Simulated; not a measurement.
# ZrO2: sliding across a plane

Aim: for ZrO2, slide the crystal rigidly across a (1 1 1) plane.

The COD entry's cell or inner coordinates are ideal or old and differ from later refinements, so a difference from it is no clean test against experiment.

Program: an electronic-structure code. Level of theory: DFT r2SCAN, scalar-relativistic, plane waves, PAW. These are calculated values, not measurements.

## Step 1: The starting structure

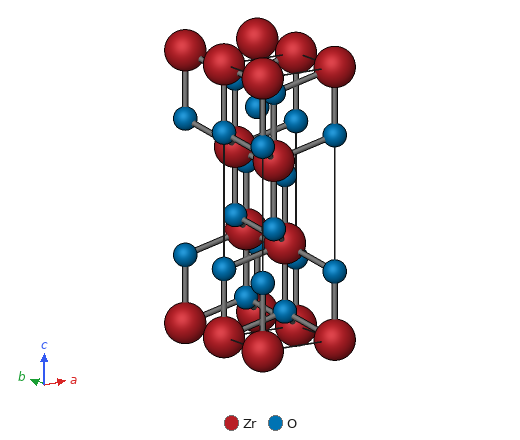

Start, viewed slightly off an axis; zirconium red, oxygen blue. 1×2×1 cells are drawn. Atoms on the faces are drawn again on the opposite ones.

Structure file:

```
CELL_PARAMETERS angstrom
2.53500 -2.53500 0.00000
2.53500 0.00000 -2.53500
5.07000 5.07000 5.07000
ATOMIC_POSITIONS crystal
Zr 0.66667 0.66667 0.33333
Zr 0.00000 0.00000 0.00000
Zr 0.33333 0.33333 0.66667
O 0.66667 0.66667 0.58333
O 0.00000 0.00000 0.25000
O 0.33333 0.33333 0.91667
O 0.66667 0.66667 0.08333
O 0.00000 0.00000 0.75000
O 0.33333 0.33333 0.41667
```

The cell is taken as given, not relaxed at this level.

## Step 2: The undisturbed cell

input.yaml

```yaml
crystal:
  lattice:
    - [2.535, -2.535, 0.0]
    - [2.535, 0.0, -2.535]
    - [5.07, 5.07, 5.07]
  atoms:
    - { symbol: Zr, position: [0.6666666667, 0.6666666667, 0.3333333333] }
    - { symbol: Zr, position: [0.0, 0.0, 0.0] }
    - { symbol: Zr, position: [0.3333333333, 0.3333333333, 0.6666666667] }
    - { symbol: O, position: [0.6666666667, 0.6666666667, 0.5833333333] }
    - { symbol: O, position: [1.0, 0.0, 0.25] }
    - { symbol: O, position: [0.3333333333, 0.3333333333, 0.9166666667] }
    - { symbol: O, position: [0.6666666667, 0.6666666667, 0.0833333333] }
    - { symbol: O, position: [1.0, 1.0, 0.75] }
    - { symbol: O, position: [0.3333333333, 0.3333333333, 0.4166666667] }
basis:
  ecutwfc: 500
kpoints:
  mp_grid: { grid: [7, 7, 3] }
hamiltonian:
  xc: r2scan
scf:
  occupations: { method: gaussian, width: 0.05 }
output:
  forces: true
  stress: true
  eigenvalues: true
  write_density: true
  write_potential: true
  elf: true
  volumetric_format: npy
```

Run with:

```
$ dft run input.yaml --threads 2 --pin off --max-ram 5120MiB --backend cpu --events-out ev --progress --plain --runs-dir out
```

What it wrote:

```text
Warning: RAYON_NUM_THREADS=2 ignored (pool sized by the plan → 2); use --threads N
Engine: dft, x86_64-unknown-linux-gnu
Pseudopotentials: kind: paw
Pseudopotential: Zr, paw, valence charge 12, recommended cutoff 500 eV (meta_gga), Zr.paw
Pseudopotential: O, paw, valence charge 6, recommended cutoff 500 eV (meta_gga), O.paw
Functional definition: r2SCAN
  parameter k0 = 0.174
  parameter k1 = 0.065
  parameter a1 = 4.9479
  exchange = r2scan_x(k0 = k0, k1 = k1, a1 = a1)
  correlation = r2scan_c
Crystal: 9 atoms, lattice volume = 97.743 Å³
Basis set: ecut = 500 eV, 2517 PW (Γ), exchange–correlation on 108×108×288 points (64 copies of the dense FFT grid, shifted against one another)
Bands: 45, of which v1, the nominal top of the filled ones, is band 36 counted from 1 (35 counted from 0)
Symmetry: 36 space group operations
Space group: Fm-3m (ITA 225), of the structure as read, at distance tolerance 4.6e-5 Å
k-points: 20 of 147
Non-local potential: Zr, projectors of the file, l = 0: 3, l = 1: 2, l = 2: 2, l = 3: 2
Non-local potential: O, projectors of the file, l = 0: 2, l = 1: 2, l = 2: 1
PAW form: soft (Blöchl's): semilocal exchange-correlation on the pseudo side does not see the compensation charge
PAW frozen core: Zr, regenerated for the run's functional (the file was generated under x = pbe(κ = 0.804, μ = 0.2195149727645171), c = pbe(β = 0.06672455060314922))
PAW frozen core: O, regenerated for the run's functional (the file was generated under x = pbe(κ = 0.804, μ = 0.2195149727645171), c = pbe(β = 0.06672455060314922))
PAW one-centre angular grid: Zr, 590 points (default); XC on 160 Gauss nodes
PAW one-centre angular grid: O, 302 points (default); XC on 160 Gauss nodes
Initial density: superposition of atomic densities (neutral atoms: chi_scale 0, normalization atom), corrected by the library's trained network
Initial wavefunctions: pseudopotential atomic-orbital guess
Functional: x = r2scan, c = r2scan; τ floored in thin density (d = 2e-4 eV/Å³)
SCF iter   1: F=—  HF=-16013.961940 eV  |F-HF|=—  |Δ(HF+E_count)|=         —  Δρ=1.63e-2  dr2=3.14e-1  dr2_τ=5.96e-1  ethr=1.77e-3  ⟨swp⟩=6.3  Hψ=3416  notcnv=0
preconditioner: auto → Resta (q_TF=auto, 2.593 Å⁻¹)  ε∞=3.9  [insulator: Δε(μ)=4.357 eV  Ē_g=17.829 eV  σ=0.050 eV  W_gap=1.00  n_scr=36 (ndim 8)  ℏωp=30.5 eV  f_vac=0.023  D(μ)=0.00/eV (n_scr^D=0)  ε∞_Penn≈3.9]
SCF iter   2: F=—  HF=-16014.169059 eV  |F-HF|=—  |Δ(HF+E_count)|=   2.07e-1  Δρ=6.63e-3  dr2=2.24e-2  dr2_τ=1.04e-2  ethr=4.37e-4  ⟨swp⟩=2.5  Hψ=1656  notcnv=0  defer=60
SCF iter   3: F=—  HF=-16014.167759 eV  |F-HF|=—  |Δ(HF+E_count)|=   1.30e-3  Δρ=2.79e-3  dr2=3.65e-3  dr2_τ=5.51e-4  ethr=3.11e-5  ⟨swp⟩=2.2  Hψ=1655  notcnv=0  defer=60
SCF iter   4: F=—  HF=-16014.167743 eV  |F-HF|=—  |Δ(HF+E_count)|=   1.64e-5  Δρ=3.84e-4  dr2=5.82e-5  dr2_τ=1.52e-5  ethr=5.07e-6  ⟨swp⟩=2.0  Hψ=1426  notcnv=0  defer=60
SCF iter   5: F=—  HF=-16014.167779 eV  |F-HF|=—  |Δ(HF+E_count)|=   3.60e-5  Δρ=6.12e-5  dr2=2.33e-6  dr2_τ=3.30e-7  ethr=8.08e-8  ⟨swp⟩=2.0  Hψ=1503  notcnv=0  defer=60
SCF iter   6: F=—  HF=-16014.167780 eV  |F-HF|=—  |Δ(HF+E_count)|=   4.88e-7  Δρ=1.57e-5  dr2=2.41e-7  dr2_τ=1.53e-8  ethr=3.24e-9  ⟨swp⟩=2.0  Hψ=1332  notcnv=0  defer=60
SCF iter   7: F=-16014.167780 eV  HF=-16014.167780 eV  |F-HF|=1.06e-10  |Δ(HF+E_count)|=   3.95e-8  Δρ=1.49e-6  dr2=2.74e-9  dr2_τ=4.26e-10  ethr=1.39e-10  ⟨swp⟩=15.2  Hψ=6124  notcnv=0
SCF 1 converged in 7 iterations: F = -16014.167780 eV  dr2 = 2.74e-9
SCF converged after 7 iterations
Free energy (F): -16014.167780 eV
Harris-Foulkes:  -16014.167780 eV  (|F-HF|=1.06e-10)
Internal energy: -16014.167780 eV  (E = F + TS)
E sigma→0 (E₀):  -16014.167780 eV
Fermi energy:    13.945555 eV
--- Per-component energies (eV) ---
  E_band       = -227.803228
  E_kinetic    = 2071.573795
  E_local      = -3392.086730  (includes V_loc(G=0)·N_el)
  E_nonlocal   = 507.979172
  E_hartree    = 1123.190492
  E_xc         = -918.064841
  E_vxc        = -1280.514114  (∫ρ·V_xc dr)
  E_paw        = -9868.826355  (= ΣΔE_a)
  E_vpaw       = -458.530659  (= ΣTr[D̂ρ^β])
  E_aug_tail   = 0.006439  (compensation charges beyond the density's cutoff)
  E_vtau       = 77.386278  (kinetic-family band-sum trace: ∫τ·v_τ [+ j·A + Jᵃ·Aᵃ] dr)
  E_ewald      = -5537.253881
  E_core_change = -0.685870  (= ΣΔE_core)
  E_smearing   = -0.000000  (= −TS)
  E_closure    = -0.000000  (closes the sum)
  Σ components = -16014.167780   (vs F -16014.167780, Δ=0.00e0)
--- Forces (eV/Å), atoms counted from 1 ---
  atom   1  Zr     0.00000000     0.00000000     0.00000000
  atom   2  Zr     0.00000000     0.00000000    -0.00000000
  atom   3  Zr     0.00000000     0.00000000     0.00000000
  atom   4  O      0.00000535     0.00000535     0.00000535
  atom   5  O      0.00000535     0.00000535     0.00000535
  atom   6  O      0.00000535     0.00000535     0.00000535
  atom   7  O     -0.00000535    -0.00000535    -0.00000535
  atom   8  O     -0.00000535    -0.00000535    -0.00000535
  atom   9  O     -0.00000535    -0.00000535    -0.00000535
  max |Σ_I F_I| component: 4.24e-18 eV/Å
--- Stress (GPa, compression-positive) ---
        3.005028       0.000043       0.000043
        0.000043       3.005028       0.000043
        0.000043       0.000043       3.005028
  P = ⅓ Tr σ = 3.0050 GPa (30.050 kbar)
--- Band table (eV; the first three rows and the last of 20) ---
  k-point 0: bands = ["-37.4924", "-37.4533", "-37.4533", "-15.1767", "-15.1767", "-14.6394", "-14.6394", "-14.6394", "-14.6394", "-14.5832", "-14.5832", "-14.5832", "-7.2219", "-6.2946", "-6.2946", "-5.1070", "-5.1070", "-4.6512", "6.6451", "6.6451", "6.6451", "7.4552", "7.4552", "7.4552", "7.4552", "8.7793", "8.7793", "9.9360", "9.9360", "10.4837", "10.4837", "10.4837", "10.4837", "11.4773", "11.4773", "11.4773", "15.9525", "15.9525", "16.7003", "16.7003", "16.7003", "16.7003", "18.9419", "18.9419", "19.3075"]
  k-point 1: bands = ["-37.4864", "-37.4709", "-37.4418", "-15.3291", "-14.9263", "-14.6851", "-14.6557", "-14.6557", "-14.6143", "-14.6143", "-14.5920", "-14.5920", "-7.0356", "-6.6092", "-6.2605", "-5.0300", "-4.9627", "-4.7777", "6.7693", "6.7693", "6.9895", "7.0899", "7.0899", "7.6807", "7.6807", "7.8447", "9.3476", "9.5784", "10.3571", "10.3571", "10.5445", "10.8213", "10.8213", "11.1825", "11.2584", "11.2584", "16.1788", "16.1788", "16.5673", "16.5673", "16.6010", "16.6010", "18.7476", "19.6579", "19.6916"]
  k-point 2: bands = ["-37.4836", "-37.4481", "-37.4478", "-15.1756", "-15.1562", "-14.7581", "-14.7232", "-14.7110", "-14.6730", "-14.6405", "-14.6014", "-14.5969", "-6.9530", "-6.0772", "-6.0649", "-5.2464", "-5.2366", "-4.8321", "6.8140", "6.8261", "7.1579", "7.2593", "7.4885", "7.5764", "7.8298", "8.7209", "9.2702", "9.3462", "9.3876", "9.8025", "10.7641", "10.8168", "10.9021", "11.3069", "11.3073", "11.3426", "16.1821", "16.3357", "16.4389", "16.6503", "16.8638", "17.0806", "19.1173", "19.1260", "19.8275"]
  k-point 19: bands = ["-37.4323", "-37.4294", "-37.4241", "-15.2388", "-15.1944", "-15.1498", "-15.0682", "-14.9377", "-14.9219", "-14.7555", "-14.7157", "-14.6992", "-5.7358", "-5.7181", "-5.5199", "-5.3465", "-5.3131", "-5.2444", "7.0260", "7.0767", "7.2730", "7.5820", "7.9772", "8.0577", "8.5747", "8.6730", "9.3971", "9.5761", "9.7512", "10.0905", "10.6734", "10.7621", "10.8573", "11.0315", "11.1474", "11.6730", "16.5719", "16.7052", "16.8474", "17.0813", "17.1628", "17.2377", "18.8818", "18.9650", "19.0352"]
```

It took 10 s on 2 threads of Intel Xeon Platinum 8259CL at 2.50GHz (Skylake/Cascade Lake), shared host; peak memory 0.7 GiB.

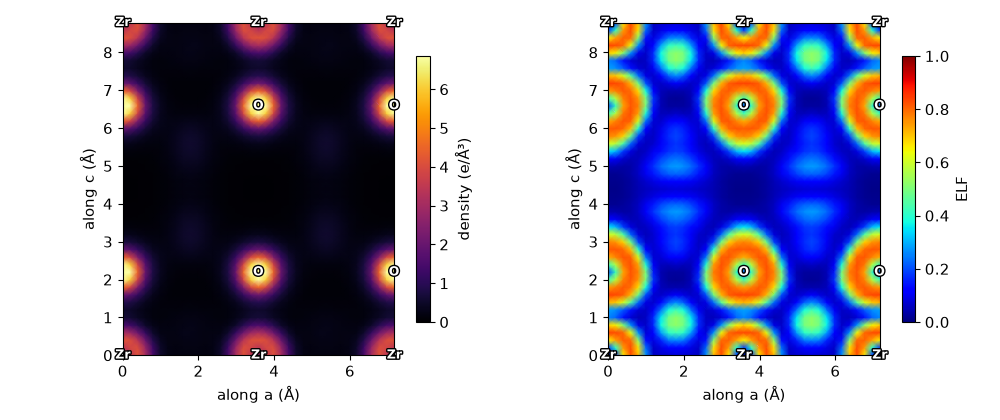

Density (left) and ELF (right) in a lattice plane of the grid's cell (edges 3.59 and 8.78 Å, at 0.000 of the third edge), which holds Zr and O. Only atoms in the plane are labelled; the density scale stops at 6.86 e/Å³. Both are smooth fields of the valence electrons: close to the nuclei they are not physical.

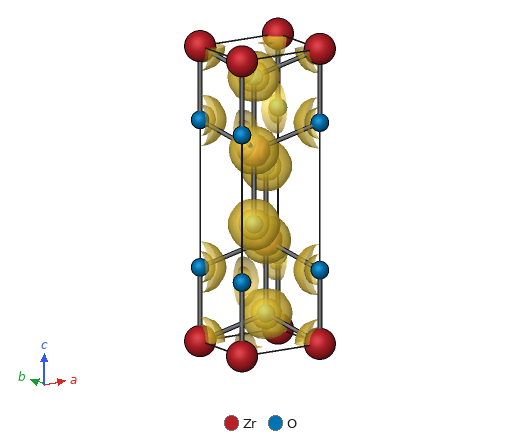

Surface of ELF = 0.78, drawn in one cell.

Outside the cores ELF peaks at 0.84 in the shell around O, 0.6 Å from O.

The cell is repeated 3 times, 9 atoms in all. The reference gives a free energy of -16014.1678 eV, pressure 3.01 GPa, largest force 0.000 eV/Å and gap on the mesh 4.01 eV.

## Step 3: Setting up sliding across a plane

The cut lies on the cell's a–b face, a (1 1 1) plane of area 11.13 Å², between layers 0.73 Å apart (Zr below, O above); the cell is 8.8 Å thick. Vector c is tilted by f times 1·a − 1·b (length 3.585 Å) with the atoms' Cartesian places fixed: one unrelaxed fault per cell.

## Step 4: Point f = 0.200

input.yaml

```yaml
crystal:
  lattice:
    - [2.535, -2.535, 0.0]
    - [2.535, 0.0, -2.535]
    - [5.07, 4.563, 5.577]
  atoms:
    - { symbol: Zr, position: [0.60833, 0.7250033333, 0.2916833333] }
    - { symbol: Zr, position: [-0.19167, 0.19167, 0.95835] }
    - { symbol: Zr, position: [0.20833, 0.4583366667, 0.6250166667] }
    - { symbol: O, position: [0.55833, 0.7750033333, 0.5416833333] }
    - { symbol: O, position: [0.95833, 0.04167, 0.20835] }
    - { symbol: O, position: [0.15833, 0.5083366667, 0.8750166667] }
    - { symbol: O, position: [0.65833, 0.6750033333, 0.0416833333] }
    - { symbol: O, position: [0.85833, 1.14167, 0.70835] }
    - { symbol: O, position: [0.25833, 0.4083366667, 0.3750166667] }
basis:
  ecutwfc: 500
kpoints:
  mp_grid: { grid: [7, 7, 3] }
hamiltonian:
  xc: r2scan
scf:
  occupations: { method: gaussian, width: 0.05 }
output:
  forces: true
  stress: true
  eigenvalues: true
  write_density: true
  write_potential: true
  elf: true
  volumetric_format: npy
```

Run with:

```
$ dft run input.yaml --threads 2 --pin off --max-ram 5120MiB --backend cpu --events-out ev --progress --plain --runs-dir out
```

What it wrote, cut to the lines that bear on the results:

```text
Warning: RAYON_NUM_THREADS=2 ignored (pool sized by the plan → 2); use --threads N
[...]
[... 4 set-up lines as earlier in the session ...]
[...]
Crystal: 9 atoms, lattice volume = 97.743 Å³
Basis set: ecut = 500 eV, 2507 PW (Γ), exchange–correlation on 108×108×288 points (64 copies of the dense FFT grid, shifted against one another)
Bands: 45, of which v1, the nominal top of the filled ones, is band 36 counted from 1 (35 counted from 0)
Symmetry: 1 space group operations
Space group: P1 (ITA 1), of the structure as read, at distance tolerance 4.6e-5 Å
k-points: 74 of 147 (time reversal used)
[...]
SCF converged after 8 iterations
Free energy (F): -16011.143161 eV
[...]
E sigma→0 (E₀):  -16011.143161 eV
Fermi energy:    14.125097 eV
[...]
--- Forces (eV/Å), atoms counted from 1 ---
  atom   1  Zr     0.70057761     0.63297346     0.58797486
  atom   2  Zr    -8.49120561    -4.90825264     3.61190417
  atom   3  Zr     0.16928697     0.09518686     0.16533639
  atom   4  O     -0.12532785    -0.13653164    -0.12146791
  atom   5  O     -0.22596082     0.13456152    -0.70284199
  atom   6  O     -0.08382016    -3.90428445     1.36897423
  atom   7  O      8.14120727     8.38206099    -4.76796063
  atom   8  O     -0.00783565    -0.24613727     0.01341127
[...]
--- Stress (GPa, compression-positive) ---
       22.197188      12.623255     -12.055789
       12.623257      26.874808      -3.664632
      -12.055791      -3.664632       3.376094
  P = ⅓ Tr σ = 17.4827 GPa (174.827 kbar)
--- Band table (eV; the first three rows and the last of 74) ---
[...]
```

It took 48 s on 2 threads of Intel Xeon Platinum 8259CL at 2.50GHz (Skylake/Cascade Lake), shared host; peak memory 0.76 GiB.

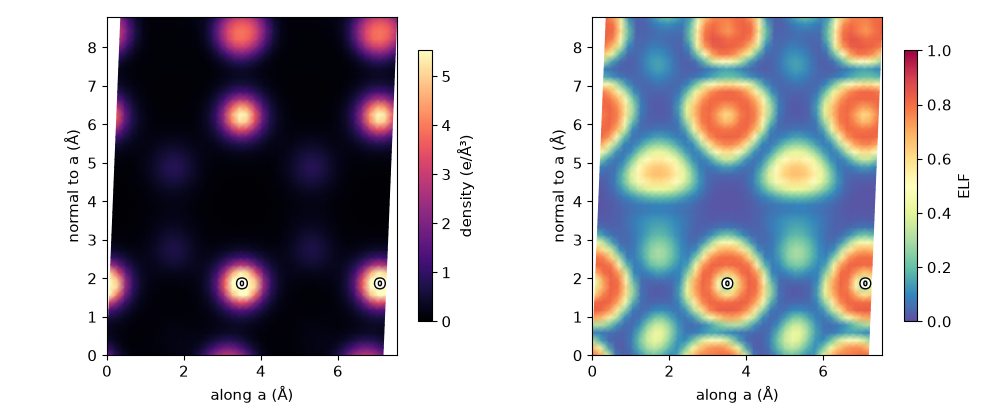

Density (left) and ELF (right) in a lattice plane of the grid's cell (edges 3.59 and 8.81 Å, at 0.042 of the third edge), which holds O. Only atoms in the plane are labelled; the density scale stops at 5.53 e/Å³. Both are smooth fields of the valence electrons: close to the nuclei they are not physical.

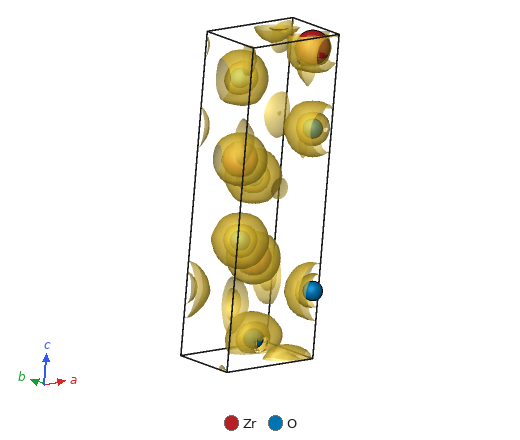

Surface of ELF = 0.78, drawn in one cell.

Maxima of ELF outside the ion cores: 0.85 in the shell around O, 0.6 Å from O; 0.84 beside O, off the lines to its neighbours, 0.6 Å from O.

## Step 5: Point f = 0.400

input.yaml

```yaml
crystal:
  lattice:
    - [2.535, -2.535, 0.0]
    - [2.535, 0.0, -2.535]
    - [5.07, 4.056, 6.084]
  atoms:
    - { symbol: Zr, position: [0.5499933333, 0.78334, 0.2916833333] }
    - { symbol: Zr, position: [-0.38334, 0.38334, 0.95835] }
    - { symbol: Zr, position: [0.0833266667, 0.58334, 0.6250166667] }
    - { symbol: O, position: [0.4499933333, 0.88334, 0.5416833333] }
    - { symbol: O, position: [0.91666, 0.08334, 0.20835] }
    - { symbol: O, position: [-0.0166733333, 0.68334, 0.8750166667] }
    - { symbol: O, position: [0.6499933333, 0.68334, 0.0416833333] }
    - { symbol: O, position: [0.71666, 1.28334, 0.70835] }
    - { symbol: O, position: [0.1833266667, 0.48334, 0.3750166667] }
basis:
  ecutwfc: 500
kpoints:
  mp_grid: { grid: [7, 7, 3] }
hamiltonian:
  xc: r2scan
scf:
  occupations: { method: gaussian, width: 0.05 }
output:
  forces: true
  stress: true
  eigenvalues: true
```

Run with:

```
$ dft run input.yaml --threads 2 --pin off --max-ram 5120MiB --backend cpu --events-out ev --progress --plain --runs-dir out
```

What it wrote, cut to the lines that bear on the results:

```text
[...]
SCF converged after 9 iterations
Free energy (F): -15999.008925 eV
[...]
E sigma→0 (E₀):  -15999.008925 eV
Fermi energy:    14.056296 eV
[...]
--- Forces (eV/Å), atoms counted from 1 ---
  atom   1  Zr     2.26502068     1.83782202     1.80611140
  atom   2  Zr   -57.41737321   -11.48978709     9.66544440
  atom   3  Zr     0.64070242     0.47273579     0.54368113
  atom   4  O     -0.50309518    -0.51363151    -0.52688471
  atom   5  O     -0.48563460    -0.21271224    -0.91200862
  atom   6  O      0.04022860    -6.34620034    -1.88295672
  atom   7  O     56.25706154    17.43308429    -7.51254583
  atom   8  O     -0.41833874    -0.80899916    -0.72447468
[...]
--- Stress (GPa, compression-positive) ---
      125.293037      28.316552     -22.540471
       28.316552      31.415065       6.419619
      -22.540460       6.419623      14.202827
  P = ⅓ Tr σ = 56.9703 GPa (569.703 kbar)
--- Band table (eV; the first three rows and the last of 74) ---
[...]
```

It took 36 s on 2 threads of Intel Xeon Platinum 8259CL at 2.50GHz (Skylake/Cascade Lake), shared host; peak memory 0.76 GiB.

## Step 6: Point f = 0.600

input.yaml

```yaml
crystal:
  lattice:
    - [2.535, -2.535, 0.0]
    - [2.535, 0.0, -2.535]
    - [5.07, 3.549, 6.591]
  atoms:
    - { symbol: Zr, position: [0.4916566667, 0.8416766667, 0.2916833333] }
    - { symbol: Zr, position: [-0.57501, 0.57501, 0.95835] }
    - { symbol: Zr, position: [-0.0416766667, 0.7083433333, 0.6250166667] }
    - { symbol: O, position: [0.3416566667, 0.9916766667, 0.5416833333] }
    - { symbol: O, position: [0.87499, 0.12501, 0.20835] }
    - { symbol: O, position: [-0.1916766667, 0.8583433333, 0.8750166667] }
    - { symbol: O, position: [0.6416566667, 0.6916766667, 0.0416833333] }
    - { symbol: O, position: [0.57499, 1.42501, 0.70835] }
    - { symbol: O, position: [0.1083233333, 0.5583433333, 0.3750166667] }
basis:
  ecutwfc: 500
kpoints:
  mp_grid: { grid: [7, 7, 3] }
hamiltonian:
  xc: r2scan
scf:
  occupations: { method: gaussian, width: 0.05 }
output:
  forces: true
  stress: true
  eigenvalues: true
```

Run with:

```
$ dft run input.yaml --threads 2 --pin off --max-ram 5120MiB --backend cpu --events-out ev --progress --plain --runs-dir out
```

What it wrote, cut to the lines that bear on the results:

```text
[...]
SCF converged after 9 iterations
Free energy (F): -15999.008939 eV
[...]
E sigma→0 (E₀):  -15999.008939 eV
Fermi energy:    14.056298 eV
[...]
--- Forces (eV/Å), atoms counted from 1 ---
  atom   1  Zr     2.26501713     1.80611186     1.83781534
  atom   2  Zr   -57.41735460     9.66544784   -11.48978901
  atom   3  Zr     0.64070098     0.54368313     0.47273733
  atom   4  O     -0.50310004    -0.52689415    -0.51362986
  atom   5  O     -0.48563603    -0.91201791    -0.21270971
  atom   6  O      0.04022984    -1.88295977    -6.34621038
  atom   7  O     56.25704280    -7.51253992    17.43309381
  atom   8  O     -0.41833622    -0.72446437    -0.80900385
[...]
--- Stress (GPa, compression-positive) ---
      125.292866     -22.540234      28.316477
      -22.540223      14.202984       6.419600
       28.316477       6.419596      31.414843
  P = ⅓ Tr σ = 56.9702 GPa (569.702 kbar)
--- Band table (eV; the first three rows and the last of 74) ---
[...]
```

Wall time 40 s (2 threads of Intel Xeon Platinum 8259CL at 2.50GHz (Skylake/Cascade Lake), shared host); peak memory 0.77 GiB.

(Part 1 of 2 ends here.)
